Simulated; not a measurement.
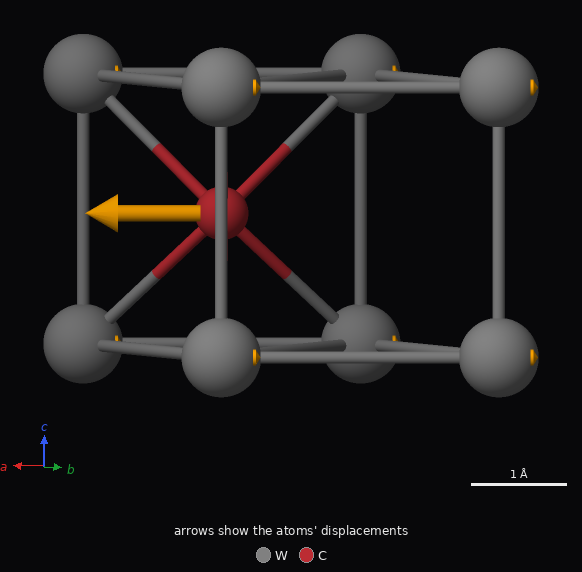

Phonons of crystalline WC, space group P-6m2 (No. 187), at the zone centre. The optical levels lie at 566, 603 (×2) cm⁻¹. One mode is drawn. Displacements are drawn as orange arrows; their common scale and sign are arbitrary. Style: ball-and-stick. Shown: the cell of the calculation, from a free direction.

Computed with DFT PBE, scalar-relativistic, plane waves, PAW. Settings: plane-wave cutoff 420 eV; k-point mesh 24 × 24 × 22; occupations gaussian; smearing width 0.15 eV; no spin polarisation.

### To which level does it belong?

The level at 603 cm⁻¹. This is the E′ mode (doubly degenerate; one member of the set is drawn), the highest optical level, infrared- and Raman-active by symmetry. The C sublattice moves against the W sublattice, along a; the kinetic energy is shared as C 94 %, W 6 %. In this calculation the crystal has no gap, so free carriers would screen its infrared response.

Time and hardware: the PBE phonon run behind this took 38 s on 2 threads of AMD EPYC 9R45 (Zen 5), with a peak memory of 1.5 GiB. The host was shared, so the time is rough. The program was a development build.
